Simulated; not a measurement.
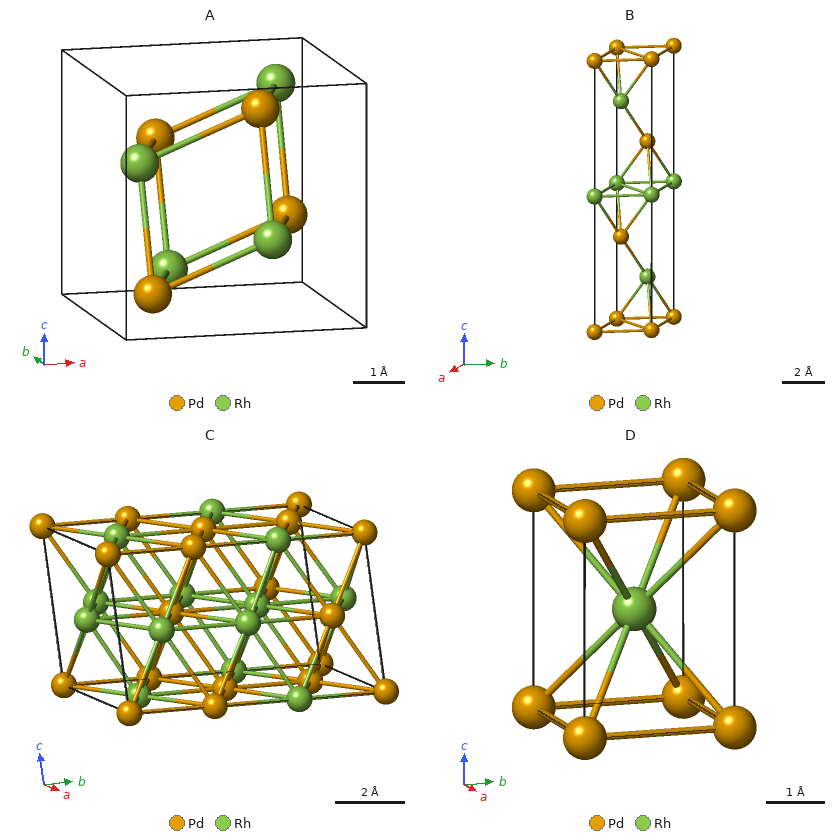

Four structures of PdRh, each relaxed to rest (conventional cells in solid outline, small ones repeated, each panel with its own scale). Method: DFT PBE, scalar-relativistic, plane waves, PAW, without spin polarisation.

What are the structures shown?

Answer. A: 8 atoms a cell on a primitive cubic lattice, P2_13; B: 6 atoms a cell on a rhombohedral (trigonal R) lattice, R-3m; C: 12 atoms a cell on a base-centred monoclinic lattice, C2; D: CuAu (L1₀) type, P4/mmm.

Which of these is lowest in energy, and how far above it do the others lie?

Answer. B, then C (+9 meV/atom), D (+23 meV/atom) and A (+234 meV/atom), energies at zero smearing.

Collect the results in a table.

Answer.
| panel | structure | E − E(lowest) (meV/atom) | volume (Å³/atom) | gap (eV) |
| --- | --- | --- | --- | --- |
| B | R-3m | 0 | 14.6 | metal |
| C | C2 | 9 | 14.7 | metal |
| D | P4/mmm | 23 | 14.7 | metal |
| A | P2_13 | 234 | 15.2 | metal |

Some of these may be structure types tried for this composition rather than known phases, and the most stable form need not be among them. Gaps are taken on the k-mesh, the band path or extra points of each run.

Cost: 4 timed runs behind this (PBE cell relaxation; inputs of 2 to 8 atoms) needed 87 s to 10 min of wall time each, on one thread of various Arm Neoverse and Intel Xeon processors. Launch command: `dft run input.yaml --threads 1 --pin off --max-ram 2560MiB --backend cpu --events-out ev --progress --plain --runs-dir out`. The hosts were shared, so the times are rough. The program was a development build.
